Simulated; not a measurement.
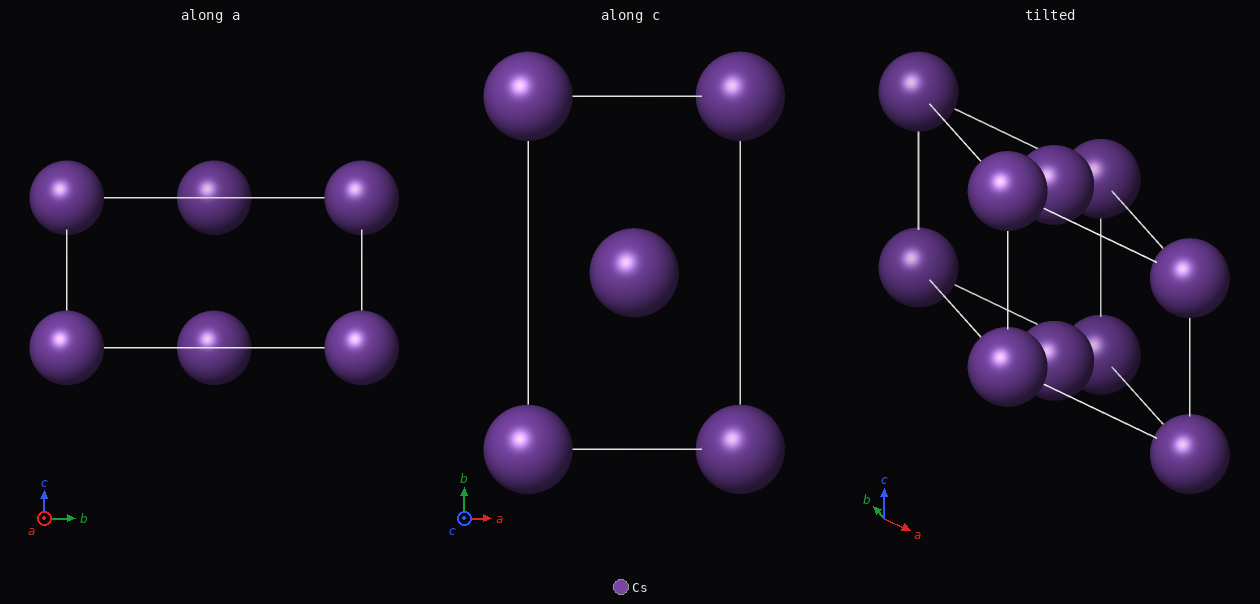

Spheres-only drawing of the structure, looking along the a axis, along the c axis and slightly off an axis. The parallelepiped is the conventional unit cell.

### How many atoms does the box hold, once sharing is allowed for?

2 (caesium), counting shared atoms by their share.

### State the lattice type.

Base-centred monoclinic.

### Which of the 230 space groups is it?

C2/m (No. 12), with Cs on 2a.

Origin of the cell: a structure listed in the Materials Project. The cell was then strained or its atoms displaced on purpose. It was run through an electronic-structure code as a DFT input.

Cost: the run behind this took 2.1 min (wall time) on one thread (processor not recorded). The program was a development build.
